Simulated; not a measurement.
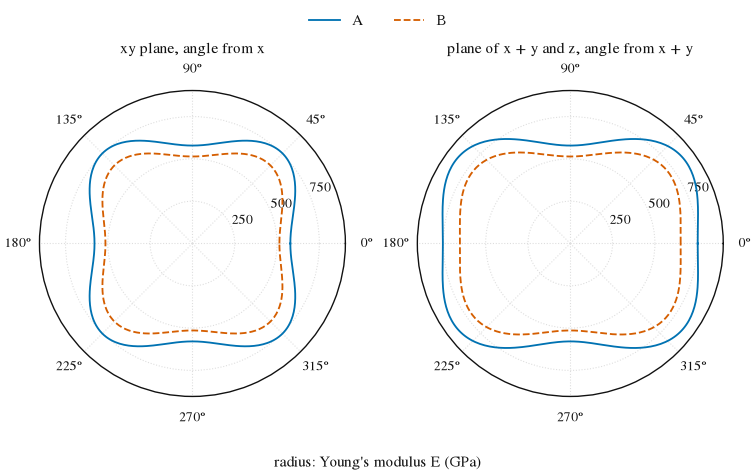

The figure compares two calculations of the directional Young's modulus. The first is for Ir, space group Fm-3m (No. 225).

Cell as given: a = 2.664 Å, b = 2.664 Å, c = 2.664 Å, α = 60.00°, β = 60.00°, γ = 60.00°; 1 atom.

Calculation: elastic stress-strain coefficients at zero temperature from small strains of the given cell, Voigt order xx yy zz yz xz xy, Cartesian axes of the cell vectors; plane waves with PAW datasets, Γ-centred k mesh. Level: PBEsol, no spin polarisation.

wave cutoff 420 eV; k mesh 20×20×20; occupations Fermi–Dirac; smearing width 0.15 eV; ions relaxed; strain amplitude 0.005.

In the second, the cell is expanded by 3.9 % in volume, to 13.89 Å³/atom.

Which of A and B is the second calculation, and what did the change do?

B. The bulk modulus falls from 490.3 to 408.2 GPa (−17 %), the shear modulus falls from 288.8 to 252.9 GPa (−12 %), the least Young's modulus over all directions falls from 578.7 to 514.0 GPa (−11 %) and the largest falls from 837.0 to 716.5 GPa (−14 %). The shift of the bulk modulus amounts to a pressure derivative K′ = −d ln K/d ln V of 4.83.

For both, limits of the calculation: metal sensitive to the k mesh.

Two timed runs behind this (PBEsol elastic-constant) took 38 s of wall time each, on one thread of Intel Xeon 6975P-C (Granite Rapids). Launch command: `dft run input.yaml --threads 1 --pin off --max-ram 3072MiB --backend cpu --events-out ev --progress --plain --runs-dir out`. The hosts were shared, so the times are rough. The program was a development build.
